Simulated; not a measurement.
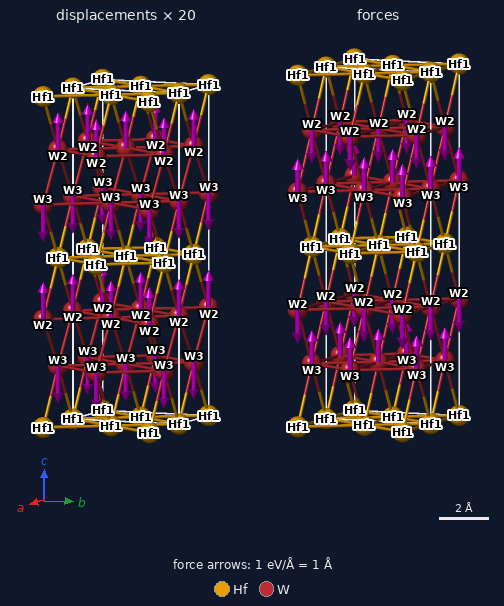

Left: a symmetric starting cell of HfW2, with purple arrows for the displacements applied to it (without the part that the change of the cell carries along). Right: the displaced structure with the computed forces. Besides, the cell is strained by +6.2 % along c, −1.3 % along b, −4.2 % along a (volume +0.4 %). A ball-and-stick model of the conventional cell (4 times the calculation's cell), repeated 2 × 1 × 1 with one cell outlined, seen slightly off an axis. Lengths and directions refer to the drawn axes.

The calculation used an electronic-structure code, DFT r2SCAN, scalar-relativistic, plane waves, PAW. Set-up: plane-wave cutoff 500 eV; k-point mesh 16 × 16 × 16; occupations gaussian; smearing width 0.1 eV; no spin polarisation.

Describe the distortion and the response.

The W atoms are displaced by 0.08 Å relative to the cell: W2 0.08 Å along +c. No relaxation follows. The starting cell wasn't computed here and needn't be at equilibrium, so pressure and forces aren't due to the change alone. The pressure is −5.6 GPa (not all of it need come from the change, since the unchanged cell can be under pressure at this level too). The principal stresses (compression positive) are 3.9 GPa along a, −6.7 GPa along b, −13.9 GPa along c. The largest forces, 1.4 eV/Å, act on W2 and W3; on W2 it points along −c. The forces point straight back along the displacements (cosine −1.00). Near-neighbour distances before and after: W–W 2.665 → 2.862 Å, W–W 3.236 → 3.101 Å, Hf–Hf 3.236 → 3.101 Å, Hf–Hf 2.873 → 2.808 Å. The space group stays Fmmm (No. 69).

The r2SCAN single point behind this (3 atoms in its input) took 1.7 min of wall time on one thread (processor not recorded). The program was a development build.
